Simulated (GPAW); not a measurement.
# Ti3AlC2 (P6_3/mmc) in GPAW: reference runs

Aim: a first look at Ti3AlC2 with PBEsol, on the cell as given.

Program: GPAW 26.7.0. These are calculated values, not measurements. Logs are shortened: lines on timing, memory, paths and dates and some standing lists are left out, and cuts for length are marked. The log counts tension as positive stress, the text compression.

**1. The structure**

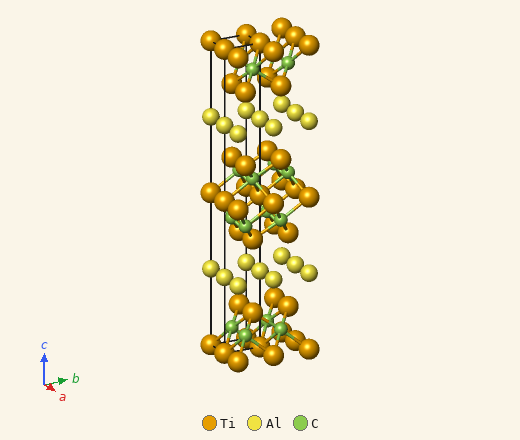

The structure, seen slightly off an axis (titanium amber, aluminium yellow, carbon green).

**2. Single point, PBEsol**

Contents of run.py:

```python
from ase import Atoms
from ase.dft.bandgap import bandgap
from ase.io import write
from ase.units import GPa
from gpaw import GPAW, PW, setup_paths

setup_paths.insert(0, '.')

atoms = Atoms(['Ti', 'Ti', 'Ti', 'Ti', 'Ti', 'Ti', 'Al', 'Al', 'C', 'C', 'C', 'C'],
              cell=[[3.072, 0.0, 0.0],
                    [-1.536, 2.6604300404, 0.0],
                    [0.0, 0.0, 18.73]],
              scaled_positions=[[0.6666666667, 0.3333333333, 0.871],
                                [0.3333333333, 0.6666666667, 0.371],
                                [0.6666666667, 0.3333333333, 0.629],
                                [0.3333333333, 0.6666666667, 0.129],
                                [0.0, 0.0, 0.5],
                                [0.0, 0.0, 0.0],
                                [0.0, 0.0, 0.75],
                                [0.0, 0.0, 0.25],
                                [0.6666666667, 0.3333333333, 0.4299],
                                [0.3333333333, 0.6666666667, 0.9299],
                                [0.6666666667, 0.3333333333, 0.0701],
                                [0.3333333333, 0.6666666667, 0.5701]],
              pbc=True)

calc = GPAW(mode=PW(800),
            xc='PBEsol',
            kpts={'size': (10, 10, 2), 'gamma': True},
            occupations={'name': 'fermi-dirac', 'width': 0.05},
            nbands=84,
            convergence={'density': 1e-05, 'energy': 1e-05},
            maxiter=150,
            txt='gpaw.txt')
atoms.calc = calc
energy = atoms.get_potential_energy()
forces = atoms.get_forces()
stress = atoms.get_stress()
calc.write('gs.gpw')
write('result.traj', atoms)
print(f'Energy: {energy:.6f} eV')
print('Forces (eV/A):')
print(forces.round(4))
print('Stress (GPa):', (stress / GPa).round(3))
print('Fermi level:', round(calc.get_fermi_level(), 4), 'eV')
print(f'Gap: {bandgap(calc)[0]:.4f} eV, direct: {bandgap(calc, direct=True)[0]:.4f} eV')
```

Potentials or basis: PAW data sets generated in the run's folder for this functional, pw.

Started as:

```bash
$ gpaw-setup -f PBEsol Al C Ti
$ OMP_NUM_THREADS=1 python run.py
```

gpaw.txt:

```text
__  _  _
 | _ |_)|_||  |
 |__||  | ||/\| - 26.7.0

Input parameters:
  mode=PW(ecut=800.0),
  convergence={'density': 1e-05, 'energy': 1e-05},
  kpts=MonkhorstPack(size=(10, 10, 2), gamma=True),
  maxiter=150,
  nbands=84,
  occupations=Occupations(name='fermi-dirac', width=0.05),
  xc=XC(name='PBEsol')

Diagonalizing LCAO Hamiltonian
Converting LCAO to pw mode

         C

            Ti

       Al

            Ti
         C

       Ti
            C
         Ti

       Al
         Ti

            C

       Ti

Atoms  # Å, Bohr magnetons
|    | symbol |         x |        y |         z |    initial magnetic moments |
|----|--------|-----------|----------|-----------|-----------------------------|
|  0 |     Ti |  1.536000 | 0.886810 | 16.313830 | ( 0.0000,  0.0000,  0.0000) |
|  1 |     Ti | -0.000000 | 1.773620 |  6.948830 | ( 0.0000,  0.0000,  0.0000) |
|  2 |     Ti |  1.536000 | 0.886810 | 11.781170 | ( 0.0000,  0.0000,  0.0000) |
|  3 |     Ti | -0.000000 | 1.773620 |  2.416170 | ( 0.0000,  0.0000,  0.0000) |
|  4 |     Ti |  0.000000 | 0.000000 |  9.365000 | ( 0.0000,  0.0000,  0.0000) |
|  5 |     Ti |  0.000000 | 0.000000 |  0.000000 | ( 0.0000,  0.0000,  0.0000) |
|  6 |     Al |  0.000000 | 0.000000 | 14.047500 | ( 0.0000,  0.0000,  0.0000) |
|  7 |     Al |  0.000000 | 0.000000 |  4.682500 | ( 0.0000,  0.0000,  0.0000) |
|  8 |      C |  1.536000 | 0.886810 |  8.052027 | ( 0.0000,  0.0000,  0.0000) |
|  9 |      C | -0.000000 | 1.773620 | 17.417027 | ( 0.0000,  0.0000,  0.0000) |
| 10 |      C |  1.536000 | 0.886810 |  1.312973 | ( 0.0000,  0.0000,  0.0000) |
| 11 |      C | -0.000000 | 1.773620 | 10.677973 | ( 0.0000,  0.0000,  0.0000) |

Unit cell  # Å
| periodic |         x |        y |         z |   lengths |     angles |
|----------|-----------|----------|-----------|-----------|------------|
|      yes |  3.072000 | 0.000000 |  0.000000 |  3.072000 |  90.000000 |
|      yes | -1.536000 | 2.660430 |  0.000000 |  3.072000 |  90.000000 |
|      yes |  0.000000 | 0.000000 | 18.730000 | 18.730000 | 120.000000 |

Number of symmetries: 12
Symmetry operations  # r_c * U_cc + t_c -> r_c
|    | kind |            matrix            |
|----|------|------------------------------|
|  0 |  σ   |  1, 1, 0,  0,-1, 0,  0, 0, 1 |
|  1 |  S6  |  1, 1, 0, -1, 0, 0,  0, 0,-1 |
|  2 |  E   |  1, 0, 0,  0, 1, 0,  0, 0, 1 |
|  3 |  C2  |  1, 0, 0, -1,-1, 0,  0, 0,-1 |
|  4 |  C2  |  0, 1, 0,  1, 0, 0,  0, 0,-1 |
|  5 |  C3  |  0, 1, 0, -1,-1, 0,  0, 0, 1 |
|  6 |  S6  |  0,-1, 0,  1, 1, 0,  0, 0,-1 |
|  7 |  σ   |  0,-1, 0, -1, 0, 0,  0, 0, 1 |
|  8 |  σ   | -1, 0, 0,  1, 1, 0,  0, 0, 1 |
|  9 |  i   | -1, 0, 0,  0,-1, 0,  0, 0,-1 |
| 10 |  C3  | -1,-1, 0,  1, 0, 0,  0, 0, 1 |
| 11 |  C2  | -1,-1, 0,  0, 1, 0,  0, 0,-1 |

BZ-sampling:
  Number of BZ points: 200
  Number of IBZ points: 28

  Monkhorst-Pack size: [10, 10, 2]
  Monkhorst-Pack shift: [0.05, 0.05, 0.25]

K-points  # in reciprocal-cell coordinates
|     |                                coordinates |     weight |
|-----|--------------------------------------------|------------|
|   0 | (  0.00000000,   0.00000000,   0.00000000) | 0.00500000 |
|   1 | (  0.00000000,   0.00000000,   0.50000000) | 0.00500000 |
|   2 | (  0.10000000,   0.00000000,   0.00000000) | 0.03000000 |
|   3 | (  0.10000000,   0.00000000,   0.50000000) | 0.03000000 |
|   4 | (  0.20000000,  -0.10000000,   0.00000000) | 0.03000000 |
|   5 | (  0.20000000,  -0.10000000,   0.50000000) | 0.03000000 |
|   6 | (  0.20000000,   0.00000000,   0.00000000) | 0.03000000 |
|   7 | (  0.20000000,   0.00000000,   0.50000000) | 0.03000000 |
|   8 | (  0.30000000,  -0.10000000,   0.00000000) | 0.06000000 |
|   9 | (  0.30000000,  -0.10000000,   0.50000000) | 0.06000000 |
| ... |                                            |            |
|  27 | (  0.50000000,   0.50000000,   0.50000000) | 0.01500000 |

Plane wave coefficients: 7900
Cutoff: 800.0 eV

Spin-components: 1 (collinear spins)
Bands:           84
Projectors:      66
Spin-degeneracy: 2
Datatype:        complex128

Parallelization:
  kpt:    1
  domain: 1
  band:   1

Density:
  Valence electrons: 94.0
  Components: 1
  Grid points: [ 21  21 125]
  Charge: 0.0  # |e|

Potential:
  Grid points: [ 21  21 125]

species:
  Ti:
    name:    Titanium
    Z:       22.0
    valence: 12
    core:    10
    charge:  0.0  # [|e|]
    compensation charges:
      type: gauss
      rc: 0.38  # [Å]
      lmax: 2
    cutoffs:
      filter: 2.23  # [Å]
      core: 1.02  # [Å]
    projectors
    | kind |    occ | energy [eV] | rcut [Å] |
    |------|--------|-------------|----------|
    |   3s |  2.000 |     -62.441 |    1.270 |
    |   4s |  2.000 |      -4.477 |    1.270 |
    |   3p |  6.000 |     -38.776 |    1.058 |
    |   4p |  0.000 |      -1.449 |    1.058 |
    |   3d |  2.000 |      -4.275 |    1.058 |
    |    d |        |      22.937 |    1.058 |

    Using partial waves for Ti as LCAO basis

  Al:
    name:    Aluminium
    Z:       13.0
    valence: 3
    core:    10
    charge:  0.0  # [|e|]
    compensation charges:
      type: gauss
      rc: 0.34  # [Å]
      lmax: 2
    cutoffs:
      filter: 1.91  # [Å]
      core: 2.36  # [Å]
    projectors
    | kind |    occ | energy [eV] | rcut [Å] |
    |------|--------|-------------|----------|
    |   3s |  2.000 |      -7.715 |    1.085 |
    |   3p |  1.000 |      -2.689 |    1.085 |
    |    s |        |      19.497 |    1.085 |
    |    p |        |      24.522 |    1.085 |
    |    d |        |       0.000 |    1.085 |

    Using partial waves for Al as LCAO basis

  C:
    name:    Carbon
    Z:       6.0
    valence: 4
    core:    2
    charge:  0.0  # [|e|]
    compensation charges:
      type: gauss
      rc: 0.20  # [Å]
      lmax: 2
    cutoffs:
      filter: 1.14  # [Å]
      core: 1.14  # [Å]
    projectors
    | kind |    occ | energy [eV] | rcut [Å] |
    |------|--------|-------------|----------|
    |   2s |  2.000 |     -13.648 |    0.635 |
    |   2p |  2.000 |      -5.232 |    0.635 |
    |    s |        |      13.563 |    0.635 |
    |    p |        |      21.979 |    0.635 |
    |    d |        |       0.000 |    0.635 |

    Using partial waves for C as LCAO basis

Reference energy: -156458.589201  # eV

eigensolver:
  PPCG
  Converge bands: occupied
  niter=2

density mixing:
  MSR1-Mixer
  Pratt-step length: 0.05
  Maximum mixing coefficient: 0.75
  Old densities: 10
  SVD Regularization: 0.005
  Good broyden scale: 1.0
  Trust region scale: 1.0
  Backstep threshold: 4.0
  History deletion threshold: 6.0
  Fourier metric: weight=20.0, sigma=0.015

occupation numbers:
  Fermi-Dirac:
    width: 0.0500  # eV

poisson solver:
  ecut: 6400.0  # eV

xc functional:
  name: PBEsol with 2 nearest neighbor stencil

convergence criteria:
- Maximum integral of absolute [dens]ity change: 1e-05 electrons / valence electron
- Maximum [total energy] change in last 3 cyles: 1e-05 eV / valence electron
- Maximum integral of absolute [eigenst]ate change: 4e-08 eV^2 / valence electron
maximum number of iterations: 150

SCF iterations
|iter     | |      energy | eigst |  dens |
|---------|-|-------------|-------|-------|
|iter:   1| | -110.515317 | +0.26 |       |
|iter:   2| | -106.562453 | -1.24 | -0.90 |
|iter:   3| | -102.838233 | -0.31 | -0.98 |
|iter:   4| | -100.332933 | -1.23 | -1.14 |
|iter:   5| |  -99.854292 | -2.19 | -1.46 |
|iter:   6| | -100.798485 | -2.58 | -1.68 |
|iter:   7| |  -99.791350 | -2.42 | -1.45 |
|iter:   8| |  -99.791964 | -2.93 | -2.01 |
|iter:   9| |  -99.787413 | -3.52 | -2.39 |
|iter:  10| |  -99.780351 | -4.03 | -2.57 |
|iter:  11| |  -99.780122 | -4.75 | -3.09 |
|iter:  12| |  -99.780145c| -5.12 | -3.41 |
|iter:  13| |  -99.780133c| -6.31 | -3.93 |
|iter:  14| |  -99.780130c| -7.12 | -4.43 |
|iter:  15| |  -99.780130c| -7.73c| -5.16c|

Converged in 15 steps
Energy contributions relative to reference atoms: (reference = -156458.589201)

Energy contributions:
  Kinetic:          76.451361
  Coulomb:         -81.014611
  Zero:              0.444109
  External:          0.000000
  Xc:              -95.647588
  Entropy:          -0.026802
  Spinorbit:         0.000000
  ----------------------------
  Free energy:     -99.793530
  Extrapolated:    -99.780130

dipole moment: (-15.122842, -26.193531, -60.004582)  # |e|*Ang

Fermi level: 8.502
Eigenvalues  # (at kpt = [0.000, 0.000, 0.000])
| band index |      eig [eV] | occ [0-2] |
|------------|---------------|-----------|
|          0 |       -47.865 |     2.000 |
|        ... |               |           |
|         36 |         5.986 |     2.000 |
|         37 |         5.986 |     2.000 |
|         38 |         6.755 |     2.000 |
|         39 |         7.159 |     2.000 |
|         40 |         7.159 |     2.000 |
|         41 |         7.164 |     2.000 |
[... 8 lines left out ...]
|         50 |        10.227 |     0.000 |
|         51 |        10.227 |     0.000 |
|        ... |               |           |
|         83 |        19.632 |     0.000 |

No gap
No difference between direct/indirect transitions

Forces  # eV/Ang
|        x |        y |        z |
|----------|----------|----------|
| -0.00000 |  0.00000 |  0.75736 |  # Ti   0
|  0.00000 | -0.00000 |  0.75734 |  # Ti   1
|  0.00000 |  0.00000 | -0.75734 |  # Ti   2
| -0.00000 | -0.00000 | -0.75736 |  # Ti   3
|  0.00000 |  0.00000 |  0.00000 |  # Ti   4
|  0.00000 |  0.00000 |  0.00000 |  # Ti   5
|  0.00000 | -0.00000 |  0.00003 |  # Al   6
|  0.00000 |  0.00000 | -0.00003 |  # Al   7
| -0.00000 |  0.00000 | -0.03777 |  # C    8
| -0.00000 | -0.00000 | -0.03777 |  # C    9
| -0.00000 |  0.00000 |  0.03777 |  # C   10
| -0.00000 | -0.00000 |  0.03777 |  # C   11

Stress tensor  # eV/Ang^3
|        x |        y |        z |
|----------|----------|----------|
| 0.029552 | 0.000000 | 0.000000 |
| 0.000000 | 0.029552 | 0.000000 |
| 0.000000 | 0.000000 | 0.048360 |

# Writing to gs.gpw (mode='')
```

Run time: 11 min. Hardware: 1 thread of Arm Neoverse V1, shared host; peak memory 0.64 GiB.

What came out:

| Quantity | Value |
| --- | --- |
| Free energy | -99.7935 eV |
| Pressure | -5.7 GPa |
| Largest force | 0.757 eV/Å |
| Band gap on the k mesh | none (metal or under the smearing width) |

Forces on the atoms (eV/Å):
```
Ti   0.000  0.000  0.757
Ti   0.000  0.000  0.757
Ti   0.000  0.000 -0.757
Ti   0.000  0.000 -0.757
Ti   0.000  0.000  0.000
Ti   0.000  0.000  0.000
Al   0.000  0.000  0.000
Al   0.000  0.000  0.000
C    0.000  0.000 -0.038
C    0.000  0.000 -0.038
C    0.000  0.000  0.038
C    0.000  0.000  0.038
```

Stress tensor (GPa, compression positive):
```
-4.73  0.00  0.00
 0.00 -4.73  0.00
 0.00  0.00 -7.75
```
